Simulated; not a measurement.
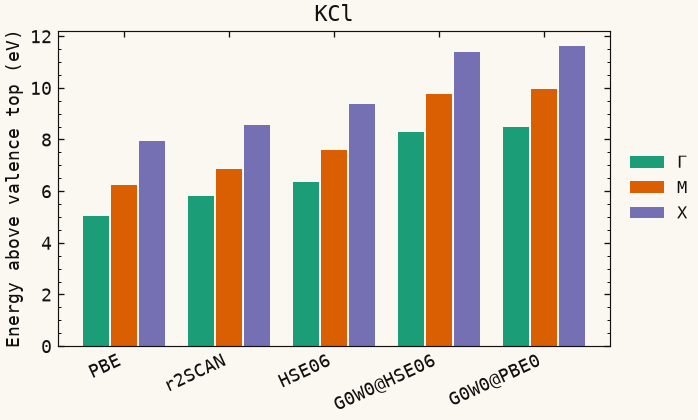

Lowest conduction level at each named k point, counted from the valence-band top at M, by several methods on one cell of CsCl-type KCl, space group Pm-3m, 2 atoms in the cell, relaxed with r2SCAN; cubic a = 3.771 Å. All runs are without spin-orbit coupling and carry no moments.

> How do the methods rank at Γ?

From low to high: PBE 5.03, r2SCAN 5.80, HSE06 6.37, G0W0@HSE06 8.29, G0W0@PBE0 8.50 eV.

> Do the methods agree on which of these conduction levels is lowest?

Yes: all put it at Γ.

```
    method  program  Γ (eV)  M (eV)  X (eV)
       PBE  unnamed    5.03    6.22    7.94
    r2SCAN  unnamed    5.80    6.84    8.56
     HSE06  unnamed    6.37    7.60    9.36
G0W0@HSE06  unnamed    8.29    9.76   11.39
 G0W0@PBE0  unnamed    8.50    9.97   11.62
```

Settings. PBE: built-in PAW set, 8×8×8 k mesh, 420 eV cutoff, Fermi-Dirac smearing of 0.02 eV. r2SCAN: built-in PAW set, 8×8×8 k mesh, 500 eV cutoff, fixed occupations. HSE06: built-in PAW set, 6×6×6 k mesh, 420 eV cutoff, fixed occupations. G0W0@HSE06: HSE06, built-in PAW set, 4×4×4 k mesh, 420 eV cutoff, fixed occupations, G0W0 with empty bands 294, screening cutoff 180 eV and frequency treatment contour deformation. G0W0@PBE0: PBE0, built-in PAW set, 4×4×4 k mesh, 420 eV cutoff, fixed occupations, G0W0 with empty bands 294, screening cutoff 180 eV and frequency treatment contour deformation.

These are five of the 12 methods that were run on this cell. The usual form of KCl is rocksalt. r2SCAN, HSE06, G0W0@HSE06 and G0W0@PBE0: the PAW data sets were made with another functional. LDA, GGA and most meta-GGA functionals understate gaps. G0W0@HSE06 and G0W0@PBE0: the k mesh is thin for GW. The GW values are at finite bands, cutoffs and mesh, short of the basis limit.

Run times: 5 timed runs behind this (inputs of 2 atoms) took 0.61 to 50 s of wall time each (median 18 s), on 2 to 4 threads of AMD EPYC 7R13 (Zen 3) or Arm Neoverse V1, plus one NVIDIA H100 GPU for 2 of the runs. For example: PBE single point, 0.61 s on 4 threads; r2SCAN single point, 1.5 s on 4 threads; HSE06 single point, 18 s on 4 threads. Each time covers all that its run computed. The hosts were shared, and the program was a development build.
